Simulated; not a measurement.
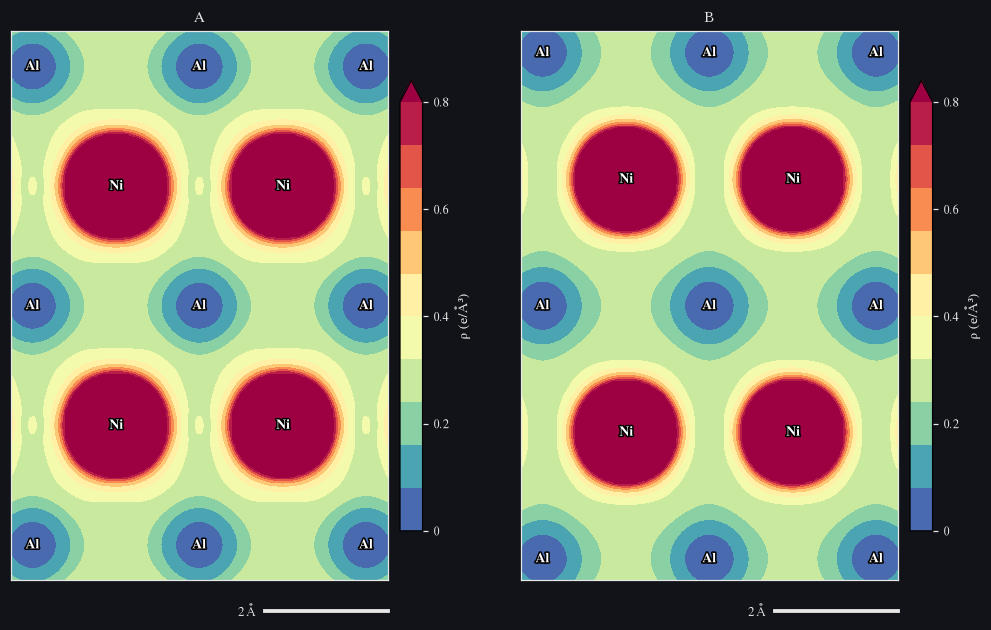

AlNi. The valence electron density of two cells that differ in size and shape, on the (011) plane of each (indices in the axes of the calculation cell), at one length scale and on one colour scale; one has 10.3 and the other 11.4 Å³ an atom.

Space group P4/mmm; a point of a scan over the structure, not its minimum; a structure from a database of computed crystals, not necessarily the ambient phase; computed without spin polarisation; PAW files of the earlier set (soft_1).

All numbers below come from DFT PBEsol, scalar-relativistic, plane waves, PAW.

Core electrons are frozen (PAW), and the valence fields are smoothed inside the atomic spheres.

The larger cell:

```
Al Ni
1.0
     1.92017   -1.92012    0.00000
     1.92017    1.92012    0.00000
     0.00000    0.00000    3.09840
Al Ni
1 1
Direct
  0.00000 0.00000 0.00000
  0.50000 0.50000 0.50000
```

The smaller cell: a = 2.716 Å, b = 2.716 Å, c = 2.792 Å, α = 90.00°, β = 90.00°, γ = 90.00°.

> Which is the denser cell? Describe the effect of the change.

Panel A is the smaller cell, by 10 % in volume. From the larger cell to the smaller, Ni–Ni goes from 2.72 to 2.72 Å, and the density at its midpoint from 0.3 to 0.33 e/Å³; Al–Al goes from 2.72 to 2.72 Å, and the density at its midpoint from 0.24 to 0.26 e/Å³; Al–Ni goes from 2.47 to 2.37 Å, and the density at its midpoint from 0.32 to 0.36 e/Å³; the pressure goes from 5 to 30 GPa.

Run times: of two timed runs behind this (PBEsol single point; inputs of 2 atoms), the shorter needed 19 s of wall time and the longer 20 s, on 2 threads of Arm Neoverse N1. Launch command: `dft run input.yaml --threads 2 --pin off --max-ram 4096MiB --backend cpu --events-out ev --progress --plain --runs-dir out`. The hosts were shared, and the program was a development build.
